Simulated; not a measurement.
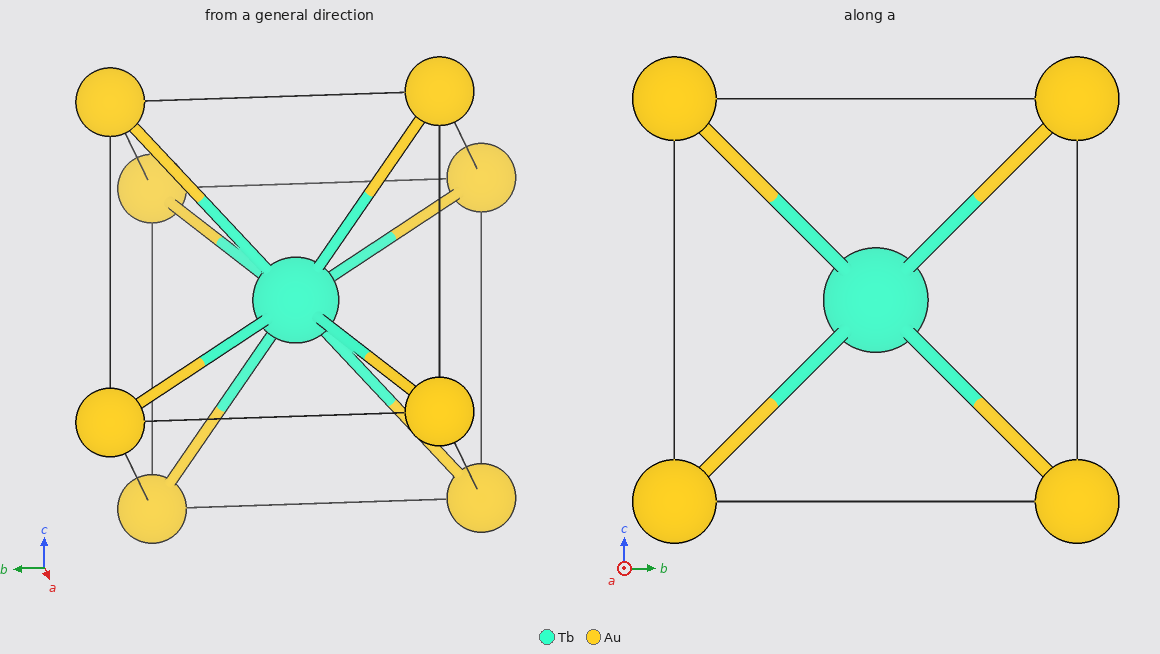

Ball-and-stick representation of a periodic structure, projected from a general direction and along the a axis. Lines trace the edges of the conventional unit cell.

Size of the cell: a = 3.576 Å, b = 3.576 Å, c = 3.576 Å, α = 90.00°, β = 90.00°, γ = 90.00°.

Count the atoms and give the formula.

TbAu. The cell holds 1 Tb, 1 Au, counting shared atoms by their share.

Identify the space group.

Pm-3m (No. 221), with Tb on 1b and Au on 1a.

Structure type?

Caesium chloride (CsCl, B2) type.

What does the coordination shell of Tb look like?

Eight Au in a cubic arrangement at about 3.1 Å.

Describe the bonded network.

The bonds build a three-dimensional framework.

Starting structure: a structure as deposited in the Crystallography Open Database. Earlier steps of the study may have refined or changed the cell and positions. It went into a calculation with the program.

Timing: the run behind this (2 atoms in its input) took 13 min on one thread (processor not recorded). The program was a development build.
